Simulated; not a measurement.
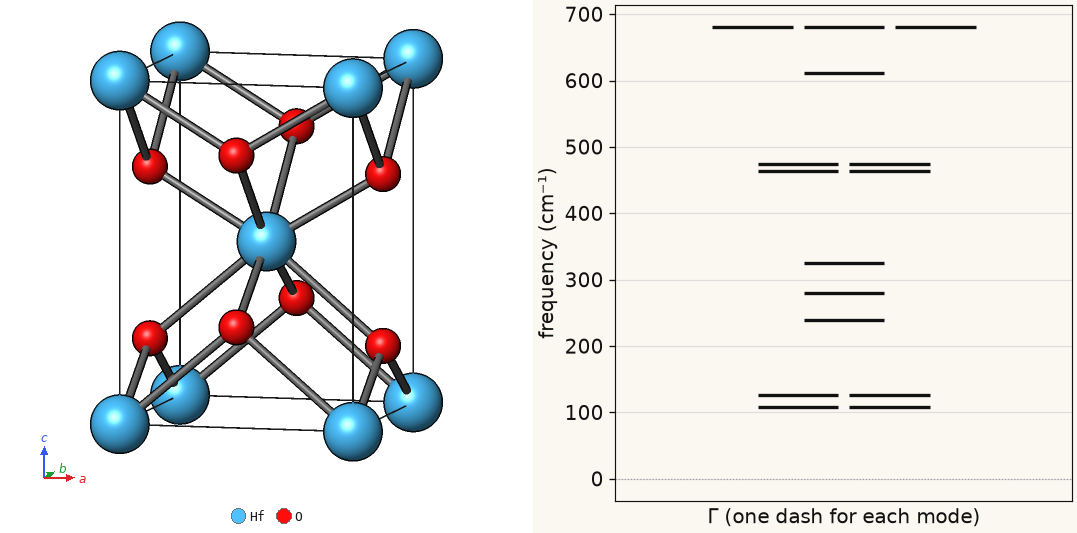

The picture above shows the zone-centre optical phonon frequencies (the three acoustic modes are left out) for HfO₂, space group P4_2/nmc (No. 137). The conventional cell is drawn beside the plot.

Structure:
```yaml
crystal:
  lattice:
    - [3.53671, 0.00000, 0.00000]
    - [0.00000, 3.53671, 0.00000]
    - [0.00000, 0.00000, 5.08640]
  atoms:
    - { symbol: Hf, position: [0.50000, 0.50000, 0.50000] }
    - { symbol: Hf, position: [0.00000, 0.00000, 0.00000] }
    - { symbol: O, position: [0.00000, 0.50000, 0.70725] }
    - { symbol: O, position: [0.50000, 0.00000, 0.79275] }
    - { symbol: O, position: [0.50000, 0.00000, 0.29275] }
    - { symbol: O, position: [0.00000, 0.50000, 0.20725] }
```

Method: harmonic phonon frequencies at the zone centre with atoms at rest in the given cell, without the long-range term of polar modes, the three translations left out, imaginary frequencies are negative; plane waves with PAW datasets, Γ-centred k mesh. Level: PBEsol, no spin polarisation.

wave cutoff 420 eV; k mesh 6×6×6; occupations fixed; pressure 7 GPa; phonon method linear response.

This calculation gives: highest mode 681.0 cm⁻¹ and lowest optical mode 107.9 cm⁻¹.

Now the cell is compressed by 9.0 % in volume, to 9.65 Å³/atom, with shape and atoms relaxed (pressure 35 GPa against 7). The second calculation uses k mesh 8×8×6. How do these quantities change?

The highest mode rises from 681.0 to 776.7 cm⁻¹ (+14 %) and the lowest optical mode rises from 107.9 to 129.0 cm⁻¹ (+20 %). The shift of the highest mode amounts to a Grüneisen parameter of 1.39.

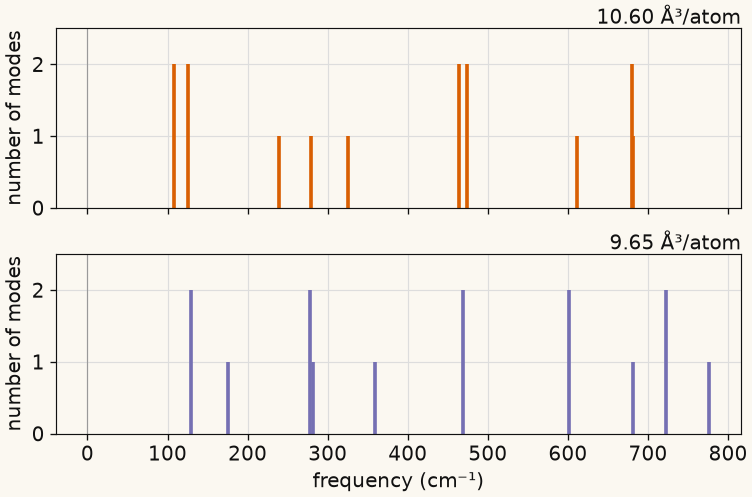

The two results together.

Run times: of two timed runs behind this (PBEsol phonon), the shorter took 3.2 min of wall time and the longer 5.9 min, on one thread of Intel Xeon 6975P-C (Granite Rapids). Launch command: `dft run input.yaml --threads 1 --pin off --max-ram 3072MiB --backend cpu --events-out ev --progress --plain --runs-dir out`. The hosts were shared, and the program was a development build.
